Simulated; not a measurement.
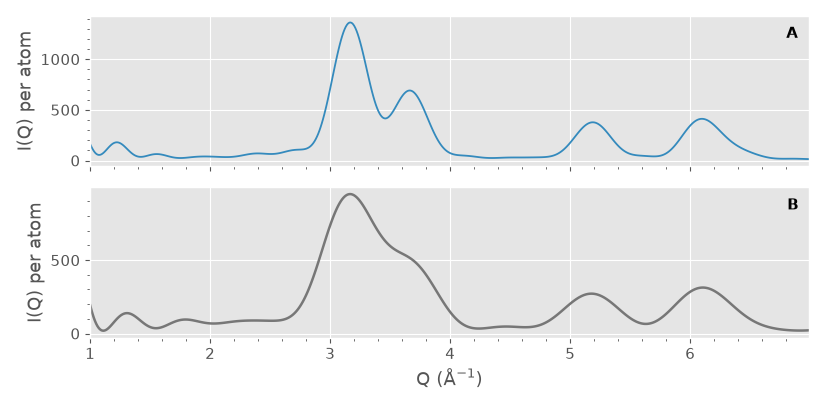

X-ray scattering of spheres cut from the crystal structure of Co (Fm-3m, a = 3.420 Å, b = 3.420 Å, c = 3.420 Å, α = 90.00°, β = 90.00°, γ = 90.00°), calculated atom by atom with the Debye equation (B = 0.5 Å², no relaxation of the surface). Structure used: the input geometry of an electronic-structure calculation (not necessarily at equilibrium).

> The spheres are 14 and 20 Å across. Which curve is which?

curve A: 20 Å (429 atoms); curve B: 14 Å (141 atoms). Peak widths go roughly as 2π/D, so the largest sphere has the sharpest peaks.

> Index the main peaks of the largest sphere.

Q ≈ 3.17 Å⁻¹: 111; Q ≈ 3.66 Å⁻¹: 200; Q ≈ 5.19 Å⁻¹: 220; Q ≈ 6.10 Å⁻¹: 311.

Run time: the run behind this (2 atoms in its input) took 16 s on 2 threads (processor not recorded). The program was a development build.
